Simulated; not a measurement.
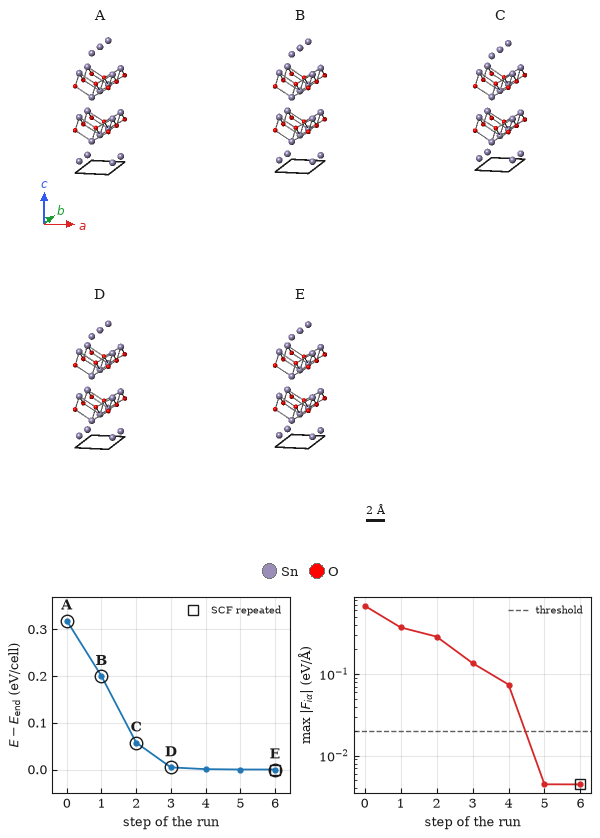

Frames of a relaxation of a slab of composition Sn₃O₂ (cut from the P4/nmm phase), marked on the history of the run. Style: ball-and-stick. Shown: the 1 × 2 repeat of the cell, outlined in the plane, without the vacuum, slightly off an axis.

Case: (0 0 1) slab, atoms relaxed. The slab is the (0 0 1) face of SnO.

These are results of an electronic-structure code, DFT PBE, scalar-relativistic, plane waves, PAW, not measurements. Set-up: plane-wave cutoff 420 eV; k-point mesh 9 × 9 × 1; occupations gaussian; smearing width 0.05 eV; no spin polarisation; dipole correction; atoms relaxed in a fixed cell; force threshold 0.02 eV/Å; at most 60 steps.

Question: Describe the path.

Answer: The largest moves relative to the structure's centre, 0.57 Å, are those of Sn atoms. By element the largest moves are Sn 0.57 Å, O 0.02 Å. The cell stays as it was. Some distances before and after: O–Sn 2.255 → 2.274 Å. Over 5 accepted moves (6 points after the start) the energy falls by 0.319 eV per cell of the calculation. The largest force component goes from 0.69 to 0.0045 eV/Å. 1 step only repeated the SCF at the same geometry. From step 0 to 1: Sn atoms move most (0.13 Å), energy −0.119 eV per cell of the calculation. From step 1 to 2: Sn atoms move most (0.20 Å), energy −0.142 eV per cell of the calculation. From step 2 to 3: Sn atoms move most (0.17 Å), energy −53.0 meV per cell of the calculation. From step 3 to 6: Sn atoms move most (0.08 Å), energy −4.6 meV per cell of the calculation.

```tsv
step	E − E(0), meV/atom	largest force component, eV/Å	note
0	0.00	0.6871	
1	-11.88	0.3726	
2	-26.12	0.2873	
3	-31.42	0.1362	
4	-31.80	0.0744	
5	-31.88	0.0045	
6	-31.88	0.0045	same geometry, SCF repeated
```

Cost: the PBE relaxation behind this (10 atoms in its input) needed 4.4 min of wall time on one thread of Intel Xeon Platinum 8259CL (Skylake/Cascade Lake), with a peak memory of 0.81 GiB. Launch command: `dft run input.yaml --threads 1 --pin off --max-ram 2560MiB --backend cpu --events-out ev --progress --plain --runs-dir out`. The host was shared, so the time is rough. The program was a development build.
